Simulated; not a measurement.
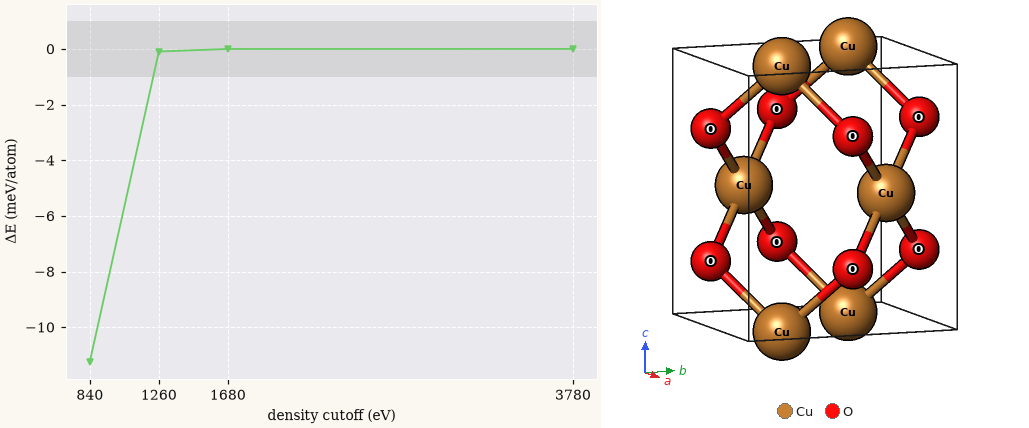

Beside the plot: the structure in its conventional cell.

Scan of the density cutoff.
The run: CuO (Cccm, 4 atoms in the cell), by the program, DFT PBEsol, scalar-relativistic, plane waves, PAW; cutoff 420 eV, 14×14×8 k-mesh, Gaussian smearing of 0.1 eV.
ΔE is the free energy less its value at the largest setting, 3780 eV.
Dashed lines or grey bands mark the tolerance: 1 meV/atom.

Q: From which setting is the free energy converged to 1 meV/atom?

A: The free energy is within 1 meV/atom of the largest setting's value from 1260 eV on. It is off by −11 meV/atom at 840 eV.

Time and hardware: 4 timed runs behind this (PBEsol single point) took 17 to 31 s of wall time each, on one thread of Arm Neoverse V1 or Arm Neoverse V2. Shared hosts; development build.
